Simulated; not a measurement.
## Ta2O5: one change and its effect

System: Ta2O5 (P1, 7 atoms in the cell).
Method of the first run: Kohn-Sham DFT of a periodic cell, PBEsol with D3(BJ), built-in PAW, no spin polarisation.

The structure derives from a Materials Project entry. Text and figures count atoms from 1; the logs count them from 0 in places.

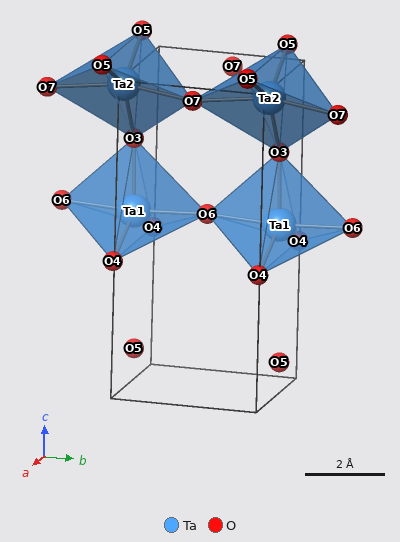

**Figure 1.** The starting structure (polyhedral view of the cell of the calculation, seen slightly off an axis; polyhedra are completed across the faces of the cell; atoms are numbered from 1 in the order of the input). An atom can appear more than once, as a periodic image.

### Input, the first run
```yaml
crystal:
  lattice:
    - [3.4007806779, 0.0, 0.0]
    - [-0.0080609508, 3.8602487442, 0.0]
    - [-0.6998625593, -0.108290223, 8.1817118196]
  atoms:
    - { symbol: Ta, position: [0.511287, 0.996231, 0.538261] }
    - { symbol: Ta, position: [0.907262, 0.008562, 0.980151] }
    - { symbol: O, position: [0.580289, 0.000344, 0.773994] }
    - { symbol: O, position: [0.982889, 0.986187, 0.430121] }
    - { symbol: O, position: [0.472474, 0.00858, 0.101431] }
    - { symbol: O, position: [0.493677, 0.493482, 0.54791] }
    - { symbol: O, position: [0.992122, 0.506614, 0.958132] }
hamiltonian:
  xc: pbesol
  pseudopotentials: { kind: paw }
  dispersion: d3bj
kpoints:
  mp_grid: { grid: [8, 7, 4] }
scf:
  occupations: { method: fermi_dirac, width: 0.05 }
output:
  forces: true
  stress: true
  eigenvalues: true
relax:
  f_tol: 0.01
  max_steps: 40
  cell: { stress_tol: 0.05 }
```

Launched with:
```bash
dft run input.yaml --threads 4 --pin off --max-ram 11264MiB --backend cpu --events-out ev --progress --plain --runs-dir out
```

Hardware: 4 threads of Arm Neoverse V2, 24 GiB of memory available, shared host.

### Output, shortened to warnings, some set-up lines, iterations and results (the first run)
```
Basis set: ecut = 420 eV, 2121 PW (Γ), exchange–correlation on 48×54×120 points (8 copies of the dense FFT grid, shifted against one another)
Symmetry: 1 space group operations
k-points: 114 of 224 (time reversal used)
Initial density: superposition of atomic densities (neutral atoms: chi_scale 0, normalization atom), corrected by the library's trained network
[...]
SCF iter   1: F=—  HF=-22424.468768 eV  |F-HF|=—  |Δ(HF+E_count)|=         —  Δρ=1.60e-2  dr2=2.49e-1  ethr=1.77e-3  ⟨swp⟩=5.9  Hψ=16788  notcnv=0
SCF iter   2: F=—  HF=-22424.420464 eV  |F-HF|=—  |Δ(HF+E_count)|=   4.83e-2  Δρ=5.19e-3  dr2=2.39e-2  ethr=4.45e-4  ⟨swp⟩=2.0  Hψ=7225  notcnv=0  defer=228
SCF iter   3: F=—  HF=-22424.415942 eV  |F-HF|=—  |Δ(HF+E_count)|=   4.52e-3  Δρ=1.54e-3  dr2=3.32e-3  ethr=4.26e-5  ⟨swp⟩=2.0  Hψ=6043  notcnv=0  defer=228
SCF iter   4: F=—  HF=-22424.415923 eV  |F-HF|=—  |Δ(HF+E_count)|=   1.89e-5  Δρ=7.17e-4  dr2=6.33e-4  ethr=5.93e-6  ⟨swp⟩=2.0  Hψ=5429  notcnv=0  defer=228
SCF iter   5: F=—  HF=-22424.415859 eV  |F-HF|=—  |Δ(HF+E_count)|=   6.39e-5  Δρ=2.78e-4  dr2=1.24e-4  ethr=1.13e-6  ⟨swp⟩=2.0  Hψ=5904  notcnv=0  defer=228
[... 181 lines ...]
SCF iter   3: F=—  HF=-22425.705943 eV  |F-HF|=—  |Δ(HF+E_count)|=   4.36e-6  Δρ=8.66e-6  dr2=6.15e-9  ethr=6.55e-11  ⟨swp⟩=2.0  Hψ=5951  notcnv=0
SCF iter   4: F=—  HF=-22425.705944 eV  |F-HF|=—  |Δ(HF+E_count)|=   1.32e-6  Δρ=1.17e-6  dr2=1.66e-10  ethr=1.10e-11  ⟨swp⟩=2.0  Hψ=5924  notcnv=0
SCF iter   5: F=-22425.705944 eV  HF=-22425.705944 eV  |F-HF|=9.09e-11  |Δ(HF+E_count)|=   2.14e-8  Δρ=2.08e-7  dr2=2.61e-11  ethr=1.00e-12  ⟨swp⟩=5.8  Hψ=15814  notcnv=0
SCF 20 converged in 5 iterations: F = -22425.705944 eV  dr2 = 2.61e-11
relax step  20: F+E_penalty+E_count = -22425.70594399 eV  Δ(F+E_penalty+E_count) = -7.471e-5 eV  max|allowed force component| = 2.670e-3 eV/Å  Δτ_max = 0.0000 Å  P = -0.011 …
basis re-selected at this cell: Δ(F+E_penalty+E_count) = -7.471e-5 eV, ΔP = +0.000 GPa vs the last step (what re-selecting the basis moved, of the pressure what is left beyond the Pulay correction that the steps carried, after the strain that the cell walked since its last selection, with what the …
SCF converged after 5 iterations
Free energy (F): -22425.705944 eV
Harris-Foulkes:  -22425.705944 eV  (|F-HF|=9.09e-11)
Internal energy: -22425.705944 eV  (E = F + TS)
E sigma→0 (E₀):  -22425.705944 eV
Fermi energy:    8.233858 eV
--- Per-component energies (eV) ---
  E_band       = -544.013551
  E_kinetic    = 1600.025131
  E_local      = -4410.314865  (includes V_loc(G=0)·N_el)
  E_nonlocal   = 276.213008
  E_hartree    = 1635.284434
  E_xc         = -794.502343
  E_vxc        = -869.955870  (∫ρ·V_xc dr)
  E_paw        = -17308.336844  (= ΣΔE_a)
  E_vpaw       = -410.562239  (= ΣTr[D̂ρ^β])
  E_aug_tail   = 0.012365  (compensation charges beyond the density's cutoff)
  E_ewald      = -3423.544189
  E_disp       = -1.146373  (pairwise vdW)
  E_core_change = 0.603732  (= ΣΔE_core)
  E_smearing   = -0.000000  (= −TS)
  E_closure    = 0.000000  (closes the sum)
  Σ components = -22425.705944   (vs F -22425.705944, Δ=0.00e0)
--- Forces (eV/Å), atoms counted from 1 ---
  atom   1  Ta    -0.00024699    -0.00013113     0.00141765
  atom   2  Ta     0.00026957     0.00010986    -0.00135335
  atom   3  O     -0.00034152    -0.00003649    -0.00266995
  atom   4  O      0.00069470     0.00013241     0.00199474
  atom   5  O     -0.00034140    -0.00015131     0.00015159
  atom   6  O      0.00103896    -0.00003728    -0.00131379
  atom   7  O     -0.00107525     0.00011393     0.00177612
  max |Σ_I F_I| component: 3.00e-6 eV/Å
--- Stress (GPa, compression-positive) ---
       -0.021020       0.000114      -0.022327
        0.000114       0.001900       0.000359
       -0.022327       0.000359      -0.013342
  P = ⅓ Tr σ = -0.0108 GPa (-0.108 kbar)
--- Relaxed structure (16 steps of the walk, 16 accepted, 4 SCFs on fresh bases) ---
  F+E_penalty+E_count = -22425.70594399 eV   max|allowed force component| = 2.670e-3 eV/Å   (the final SCF, on the basis selected at the relaxed cell)
  cell:  # Å, volume = 95.5977 Å³
    - [3.8177812675586478, 0.005150751913025908, -0.267604549035501]
[...]
```

For the second run the input was changed thus:
```diff
-  xc: pbesol
+  xc: blyp
```

What does this change do to the results?

The total energies belong to different methods, so their difference says nothing on which is more stable or more accurate. The gap on the mesh goes from 2.22 to 2.38 eV. The volume per atom goes from 13.66 to 14.10 Å³. The functional changes from PBEsol to BLYP. The SCF takes 199 iterations over all geometry steps against 151.

### Output, shortened to warnings, some set-up lines, iterations and results (the second run)
```
Basis set: ecut = 420 eV, 2121 PW (Γ), exchange–correlation on 48×54×120 points (8 copies of the dense FFT grid, shifted against one another)
Symmetry: 1 space group operations
k-points: 114 of 224 (time reversal used)
Initial density: superposition of atomic densities (neutral atoms: chi_scale 0, normalization atom), corrected by the library's trained network
[...]
SCF iter   1: F=—  HF=-22769.440542 eV  |F-HF|=—  |Δ(HF+E_count)|=         —  Δρ=1.89e-2  dr2=2.85e-1  ethr=1.77e-3  ⟨swp⟩=5.8  Hψ=16719  notcnv=0
SCF iter   2: F=—  HF=-22769.378664 eV  |F-HF|=—  |Δ(HF+E_count)|=   6.19e-2  Δρ=5.65e-3  dr2=3.21e-2  ethr=5.08e-4  ⟨swp⟩=2.0  Hψ=7380  notcnv=0  defer=232
SCF iter   3: F=—  HF=-22769.372607 eV  |F-HF|=—  |Δ(HF+E_count)|=   6.06e-3  Δρ=1.74e-3  dr2=2.67e-3  ethr=5.74e-5  ⟨swp⟩=2.0  Hψ=6032  notcnv=0  defer=232
SCF iter   4: F=—  HF=-22769.372636 eV  |F-HF|=—  |Δ(HF+E_count)|=   2.92e-5  Δρ=8.03e-4  dr2=6.89e-4  ethr=4.76e-6  ⟨swp⟩=2.0  Hψ=5443  notcnv=0  defer=232
SCF iter   5: F=—  HF=-22769.372536 eV  |F-HF|=—  |Δ(HF+E_count)|=   1.01e-4  Δρ=2.28e-4  dr2=9.44e-5  ethr=1.23e-6  ⟨swp⟩=2.0  Hψ=5896  notcnv=0  defer=232
[... 241 lines ...]
SCF iter   4: F=—  HF=-22770.485776 eV  |F-HF|=—  |Δ(HF+E_count)|=   3.32e-6  Δρ=4.01e-6  dr2=2.98e-9  ethr=2.72e-11  ⟨swp⟩=2.4  Hψ=5710  notcnv=0
SCF iter   5: F=—  HF=-22770.485776 eV  |F-HF|=—  |Δ(HF+E_count)|=   3.72e-7  Δρ=5.34e-7  dr2=2.17e-10  ethr=5.32e-12  ⟨swp⟩=2.0  Hψ=5935  notcnv=0
SCF iter   6: F=-22770.485776 eV  HF=-22770.485776 eV  |F-HF|=7.13e-10  |Δ(HF+E_count)|=  6.91e-10  Δρ=1.89e-7  dr2=2.28e-11  ethr=1.00e-12  ⟨swp⟩=5.6  Hψ=15530  notcnv=0
SCF 26 converged in 6 iterations: F = -22770.485776 eV  dr2 = 2.28e-11
relax step  26: F+E_penalty+E_count = -22770.48577622 eV  Δ(F+E_penalty+E_count) = -2.943e-5 eV  max|allowed force component| = 5.900e-4 eV/Å  Δτ_max = 0.0000 Å  P = +0.001 …
basis re-selected at this cell: Δ(F+E_penalty+E_count) = -2.943e-5 eV, ΔP = +0.000 GPa vs the last step (what re-selecting the basis moved, of the pressure what is left beyond the Pulay correction that the steps carried, after the strain that the cell walked since its last selection, with what the …
SCF converged after 6 iterations
Free energy (F): -22770.485776 eV
Harris-Foulkes:  -22770.485776 eV  (|F-HF|=7.13e-10)
Internal energy: -22770.485776 eV  (E = F + TS)
E sigma→0 (E₀):  -22770.485776 eV
Fermi energy:    8.303049 eV
--- Per-component energies (eV) ---
  E_band       = -543.057638
  E_kinetic    = 1600.104032
  E_local      = -4443.218632  (includes V_loc(G=0)·N_el)
  E_nonlocal   = 271.458253
  E_hartree    = 1648.483687
  E_xc         = -792.877686
  E_vxc        = -860.841616  (∫ρ·V_xc dr)
  E_paw        = -17653.691998  (= ΣΔE_a)
  E_vpaw       = -407.539861  (= ΣTr[D̂ρ^β])
  E_aug_tail   = 0.012819  (compensation charges beyond the density's cutoff)
  E_ewald      = -3398.523846
  E_disp       = -2.715560  (pairwise vdW)
  E_core_change = 0.483155  (= ΣΔE_core)
  E_smearing   = -0.000000  (= −TS)
  E_closure    = 0.000000  (closes the sum)
  Σ components = -22770.485776   (vs F -22770.485776, Δ=0.00e0)
--- Forces (eV/Å), atoms counted from 1 ---
  atom   1  Ta     0.00034406    -0.00006982     0.00037294
  atom   2  Ta    -0.00010618    -0.00004841    -0.00015220
  atom   3  O     -0.00003521     0.00012873    -0.00024082
  atom   4  O      0.00005304    -0.00004468    -0.00010696
  atom   5  O     -0.00008120     0.00005624     0.00019889
  atom   6  O      0.00047375     0.00000278    -0.00013286
  atom   7  O     -0.00058032    -0.00002480     0.00004728
  max |Σ_I F_I| component: 6.79e-5 eV/Å
--- Stress (GPa, compression-positive) ---
        0.000533      -0.000185      -0.015423
       -0.000185       0.001209      -0.000276
       -0.015423      -0.000276       0.000766
  P = ⅓ Tr σ = 0.0008 GPa (0.008 kbar)
--- Relaxed structure (22 steps of the walk, 21 accepted, 4 SCFs on fresh bases) ---
  F+E_penalty+E_count = -22770.48577622 eV   max|allowed force component| = 5.900e-4 eV/Å   (the final SCF, on the basis selected at the relaxed cell)
  cell:  # Å, volume = 98.7124 Å³
    - [3.844167468866595, 0.0048988761406607755, -0.2728052544218881]
[...]
```

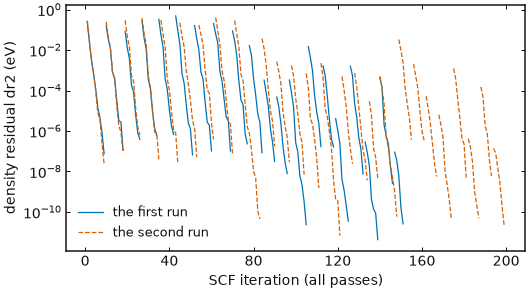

**Figure 2.** Convergence of the two runs: density residual dr2 against the SCF iteration. A break in a curve parts two SCF passes. The first run takes 151 iterations in all, and the second run takes 199.

### The two runs side by side

```csv
quantity,the first run,the second run
outcome,converged,converged
free energy per atom (eV),−3203.6723,−3252.9265
gap on the mesh (eV),2.22,2.38
pressure (GPa),−0.01,0.00
volume per atom (Å³),13.66,14.10
largest force (eV/Å),0.003,0.001
SCF iterations,151,199
irreducible k-points,114,114
wall time (shared host),4 min,5.3 min
```

For both runs: Spin–orbit coupling is left out, which matters for Ta. For the second run: Points of doubt noted for this run: forces on files of another functional.
